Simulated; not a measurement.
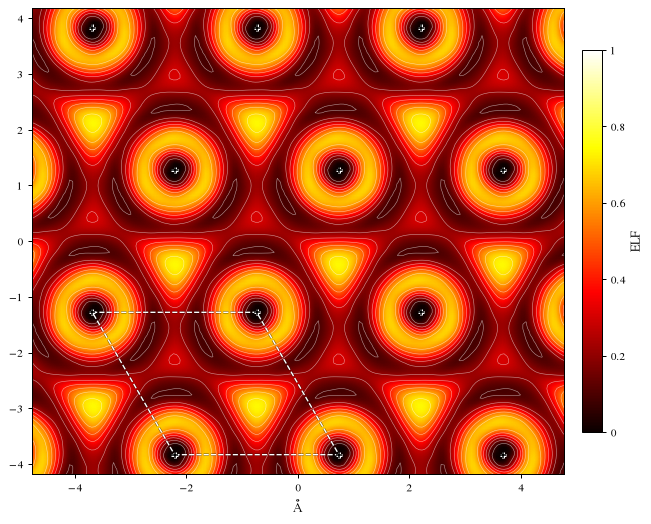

The ELF on a plane through atoms (crosses mark nuclei in the plane).

All numbers below come from DFT, PBE, plane-wave PAW, default files, scalar-relativistic, frozen cores.

Candidates:
A. Ti, a = 2.95 Å, b = 2.95 Å, c = 4.69 Å, α = 90.00°, β = 90.00°, γ = 120.00°. Space group P6₃/mmc; computed without spin polarisation.
B. HfO$_{2}$, a = 5.22 Å, b = 5.00 Å, c = 5.03 Å, α = 90.00°, β = 90.00°, γ = 90.00°. Space group Pca2₁; a cell that goes back to a database of computed crystals (as listed there, or changed since), not necessarily the ambient phase; computed pressure about 10 GPa in this cell.
C. WS$_{2}$, a = 3.18 Å, b = 3.18 Å, c = 12.50 Å, α = 90.00°, β = 90.00°, γ = 120.00°. Space group P6₃/mmc; computed pressure about 2 GPa in this cell; the program warned that a starting moment wasn't kept; spin-polarised, but the moments vanished.

Which candidate gave the map?

Answer. Candidate A: Ti on the (001) plane of the conventional cell, which holds Ti. Ti–Ti (2.95 Å): the ELF is about 0.25 at the midpoint (no shared electron pair shows on this line).

Time and hardware: 3 timed runs behind this (inputs of 2 to 12 atoms) took 3.1 to 85 s of wall time each, on 1 to 4 threads of Arm Neoverse N1 or Intel Xeon 6975P-C (Granite Rapids). The hosts were shared with other jobs. The program was a development build.
